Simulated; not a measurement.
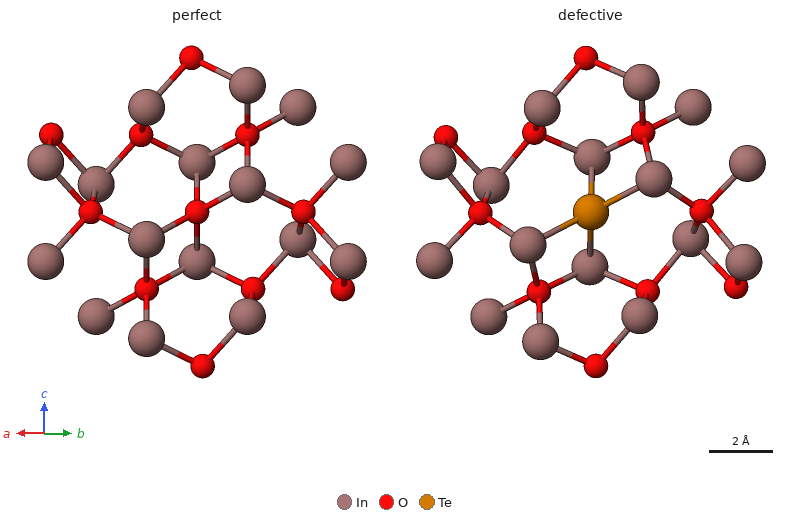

Left: perfect In2O3. Right: the same region with one point defect, after relaxing the atoms in a supercell of 40 sites. The picture is a ball-and-stick view of the atoms within 5.4 Å of one point, in a slice 3.4 Å thick across the line of sight, seen along [110].

These are results of DFT PBE, scalar-relativistic, plane waves, PAW, not measurements. Set-up: plane-wave cutoff 420 eV; k-point mesh 2 × 2 × 2; occupations gaussian; smearing width 0.01 eV; mesh shifted by (0.5, 0.5, 0.5); no spin polarisation. The cell is small and the k-mesh coarse, so the numbers are rough. The axes drawn are those of the host's conventional cell.

Q: What kind of defect was made?

A: An oxygen atom is replaced by tellurium.

The charge state of the cell is 0.

Q: How does the lattice respond?

A: In the host the O atom has 4 In at 2.16 to 2.29 Å; the Te atom ends with 4 In at 2.53 to 2.65 Å. Of the host's atoms, an indium atom moves furthest from its site, by 0.51 Å. The Te atom itself moves 0.27 Å from where it was put.

Wall times with 40 atoms in the input, where recorded: PBE single point, 4 s on 4 threads of Arm Neoverse V1; PBE relaxation, 79 s on 4 threads of Intel Xeon 6975P-C (Granite Rapids). This isn't a like-for-like benchmark. The machines were shared, so the times are rough. The program was a development build.
